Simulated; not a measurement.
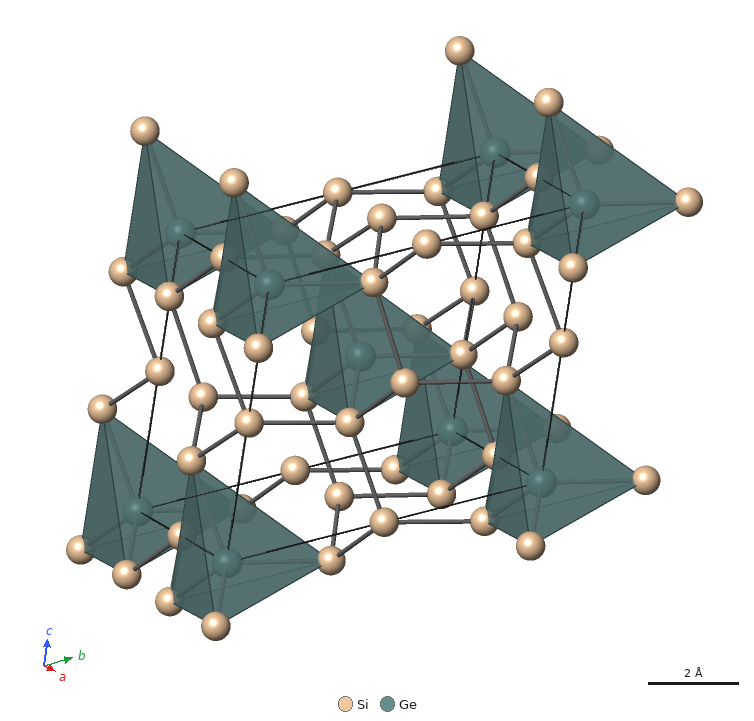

Figure: polyhedral view slightly off an axis. The simulation cell is drawn as a box. A few atoms beyond the faces are included.

Input for the calculation:
```yaml
crystal:
  lattice:
    - [-5.3427094894, 0.0686721326, -5.435616437]
    - [0.0303815683, -5.3551500611, -5.3973258727]
    - [-5.4495039273, -5.5002350632, 0.1754665704]
  atoms:
    - { symbol: Si, position: [0.3758490046, 0.3739919963, 0.3710624162] }
    - { symbol: Si, position: [0.8755870654, 0.8718198671, 0.8723733963] }
    - { symbol: Si, position: [0.4994869122, -0.0007515766, 0.5010944178] }
    - { symbol: Si, position: [0.0002463058, 0.5004834993, -0.0004686659] }
    - { symbol: Si, position: [0.5025797793, 0.4983157074, -1.57272e-05] }
    - { symbol: Si, position: [0.9994012776, 1.0032232105, 0.4996137179] }
    - { symbol: Si, position: [-0.0005091835, 0.4985396149, 0.5008294664] }
    - { symbol: Si, position: [0.4977208182, -4.1869e-06, 0.0006539717] }
    - { symbol: Si, position: [0.8766099156, 0.3752028627, 0.3713769635] }
    - { symbol: Si, position: [0.3776575788, 0.8751955188, 0.8760616888] }
    - { symbol: Si, position: [0.3732123023, 0.3721177962, 0.8805652094] }
    - { symbol: Si, position: [0.8742292258, 0.8723375584, 0.3775503854] }
    - { symbol: Si, position: [0.3736749532, 0.8765077352, 0.3768442925] }
    - { symbol: Si, position: [0.8740839079, 0.3840342701, 0.8714932024] }
    - { symbol: Ge, position: [0.4993367621, 0.4984541854, 0.5030273158] }
    - { symbol: Ge, position: [1.0008333746, 1.0005319413, 0.9979379491] }
basis:
  ecutwfc: 420
kpoints:
  mp_grid: { grid: [6, 6, 6] }
hamiltonian:
  xc: pbesol
scf:
  occupations: { method: gaussian, width: 0.03 }
output:
  forces: true
  stress: true
  eigenvalues: true
```
Run as:
```sh
dft run input.yaml --threads 2 --pin off --max-ram 5120MiB --backend cpu --events-out ev --progress --plain --runs-dir out
```

All computed values are from the program, DFT PBEsol, scalar-relativistic, plane waves, PAW. Settings: plane-wave cutoff 420 eV, a 6×6×6 mesh of k-points, Gaussian smearing of 0.03 eV, no spin polarisation.

### What does the calculation say: metal or gapped?

A semiconductor at this level, with a gap of 0.13 eV on the k-mesh (the true edges may lie between mesh points, so the gap can be somewhat smaller).

### Give the pressure and its sign.

The computed pressure is 0.3 GPa (compressed: it would expand). The stress isn't hydrostatic: its largest component is 3.8 GPa in size.

The starting point was a structure listed in the Materials Project. The cell was then strained or its atoms displaced on purpose. An electronic-structure calculation with the program was run on it.

At this level of theory the run's own cell isn't at rest (forces up to 0.8 eV/Å), so its distances can differ from those at equilibrium, the more so the softer the solid.

The PBEsol single point behind this (16 atoms in its input) took 80 s (wall time) on 2 threads of Intel Xeon Platinum 8259CL (Skylake/Cascade Lake), with a peak memory of 1.7 GiB. The host was shared, and the program was a development build.
